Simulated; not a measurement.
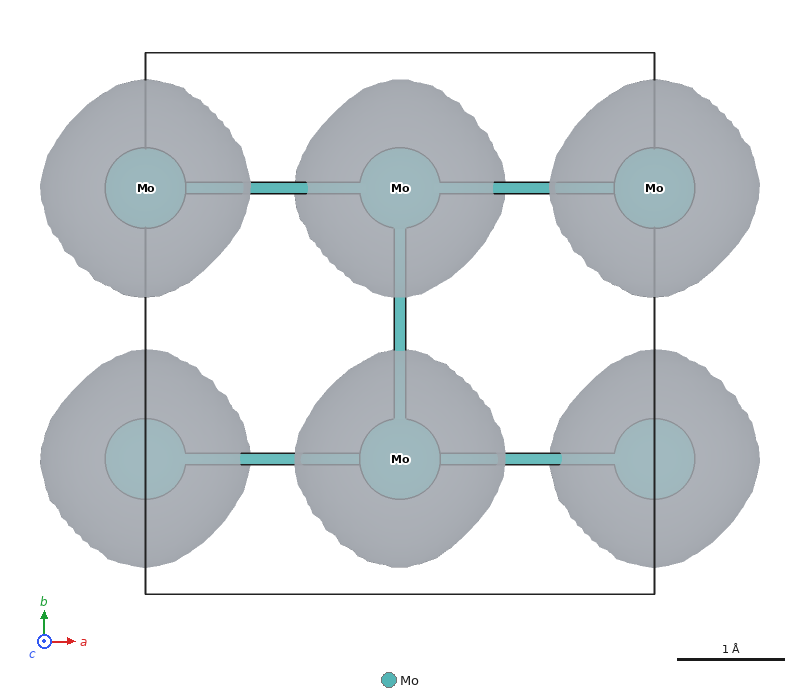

Figure 1: Mo. Isosurface of the valence charge density (pseudo) at 0.8 e/Å³ (grey), seen along the c axis. Sticks mark near contacts.

Space group Imma; a cell that goes back to a database of computed crystals (as listed there, or changed since), not necessarily the ambient phase; computed without spin polarisation.

The calculation used DFT r2SCAN, scalar-relativistic, plane waves, PAW.

The density is the valence pseudo-density of a PAW calculation; it isn't the true density close to the nuclei.

```yaml
crystal:
  lattice:
    - [0.00000, -4.76109, 0.00000]
    - [0.00000, 0.00000, 5.06780]
    - [-2.74882, 0.00000, 0.00000]
  atoms:
    - { symbol: Mo, position: [0.50000, 0.75000, 0.54547] }
    - { symbol: Mo, position: [0.00000, 0.25000, 0.04547] }
    - { symbol: Mo, position: [0.00000, 0.75000, 0.95453] }
    - { symbol: Mo, position: [0.50000, 0.25000, 0.45453] }
```

### How is the density connected at this value?

At this value the density breaks into separate islands; it holds about 70 % of the electrons treated as valence (semicore included). It bridges none of the near contacts. It is pinched off along the sampled Mo–Mo (2.55 Å), Mo–Mo (2.63 Å) and Mo–Mo (2.75 Å) contacts. On the grid the lowest density along these lines, outside the cores, is 0.53 e/Å³ (Mo–Mo, 2.55 Å), 0.46 e/Å³ (Mo–Mo, 2.63 Å) and 0.37 e/Å³ (Mo–Mo, 2.75 Å).

Time and hardware: the r2SCAN single point behind this (2 atoms in its input) took 35 s of wall time on 2 threads of Intel Xeon 6975P-C (Granite Rapids), with a peak memory of 1.4 GiB. Command: `dft run input.yaml --threads 2 --pin off --max-ram 5120MiB --backend cpu --events-out ev --progress --plain --runs-dir out`. The host was shared, so the time is rough. The program was a development build.
